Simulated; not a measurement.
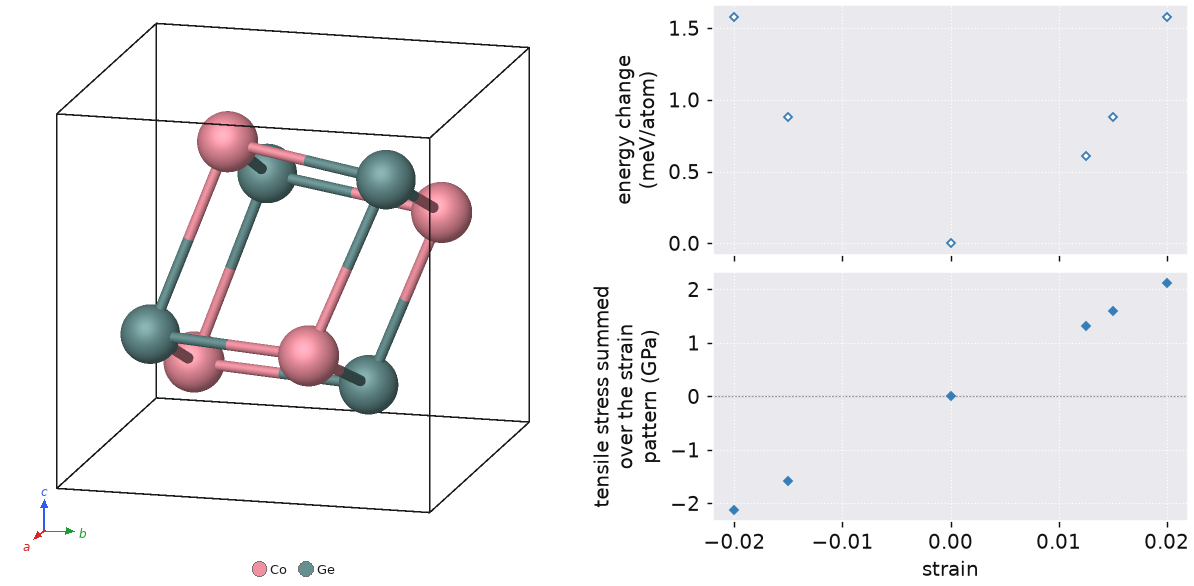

Plotted: energy change and tensile stress summed over the strain pattern against strain for CoGe, space group P2_13 (No. 198). The cell is drawn beside the plot.

The given structure:
```yaml
crystal:
  lattice:
    - [4.56754, 0.00000, 0.00000]
    - [0.00000, 4.56754, 0.00000]
    - [0.00000, 0.00000, 4.56754]
  atoms:
    - { symbol: Co, position: [0.13832, 0.13832, 0.13832] }
    - { symbol: Co, position: [0.36168, 0.86168, 0.63832] }
    - { symbol: Co, position: [0.63832, 0.36168, 0.86168] }
    - { symbol: Co, position: [0.86168, 0.63832, 0.36168] }
    - { symbol: Ge, position: [0.84006, 0.84006, 0.84006] }
    - { symbol: Ge, position: [0.65994, 0.15994, 0.34006] }
    - { symbol: Ge, position: [0.34006, 0.65994, 0.15994] }
    - { symbol: Ge, position: [0.15994, 0.34006, 0.65994] }
```

How it was computed, with an electronic-structure code: homogeneous strain of a crystal along one Voigt pattern with engineering shear, fractional coordinates fixed, by plane-wave density functional theory with PAW datasets, free energies less that of the undisturbed cell; scalar-relativistic. Level: PBEsol, no spin polarisation.

wave cutoff 420 eV; k mesh 10×10×10; occupations Gaussian; smearing width 0.15 eV; k shift (0, 0, 0) (mesh steps); start relaxed; strain pattern (0, 0, 0, 1, 0, 0) (xx yy zz yz xz xy with engineering shear).

The points at strain −0.015, −0.005, 0.01 and 0.02 follow from computed ones by symmetry.

The points at strain −0.0100, −0.0050, 0.0050, 0.0100 and 0.0175 are left out of the plot. What values does the calculation give there?

| strain | energy change (meV/atom) | tensile stress summed over the strain pattern (GPa) |
| --- | --- | --- |
| −0.0100 | 0.39 | −1.060 |
| −0.0050 | 0.10 | −0.530 |
| 0.0050 | 0.10 | 0.530 |
| 0.0100 | 0.39 | 1.060 |
| 0.0175 | 1.21 | 1.854 |

Keep in mind: no spin polarisation, a magnetic state may lie lower.

Cost: 7 of the runs behind this (PBEsol single point; inputs of 8 atoms) took 29 to 65 s of wall time each (median 46 s), on 2 threads of Arm Neoverse V1 or Intel Xeon 6975P-C (Granite Rapids). Launch command: `dft run input.yaml --threads 2 --pin off --max-ram 5120MiB --backend cpu --events-out ev --progress --plain --runs-dir out`. The hosts were shared, and the program was a development build.
